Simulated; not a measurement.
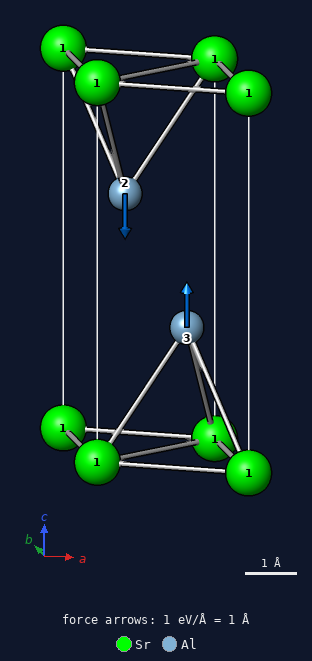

A changed version of a symmetric starting cell of SrAl$_{2}$ (made from another compound by putting Sr in place of Mg), with the computed forces as blue arrows. Besides, all lengths are scaled by −1.1 % (volume −3.2 %). Style: ball-and-stick. Shown: the cell of the calculation, slightly off an axis.

The calculation used DFT PBEsol, scalar-relativistic, plane waves, PAW. Set-up: plane-wave cutoff 420 eV; k-point mesh 15 × 15 × 6; occupations gaussian; smearing width 0.1 eV; no spin polarisation.

> Describe the distortion and the response.

The atoms keep their fractional coordinates. No relaxation follows. The starting cell wasn't computed here and needn't be at equilibrium, so pressure and forces aren't due to the change alone. Near-neighbour distances before and after: Al–Sr 3.253 → 3.218 Å, Sr–Sr 3.182 → 3.148 Å. The space group stays P-3m1 (No. 164). The pressure is 3.5 GPa (not all of it need come from the change, since the unchanged cell can be under pressure at this level too). The principal stresses (compression positive) are 1.4 GPa along c and 4.5 GPa across it. The largest forces, 0.95 eV/Å, act on Al2 and Al3; on Al2 it points along −c.

Timing: the PBEsol single point behind this (3 atoms in its input) needed 4.8 s of wall time on one thread (processor not recorded). The program was a development build.
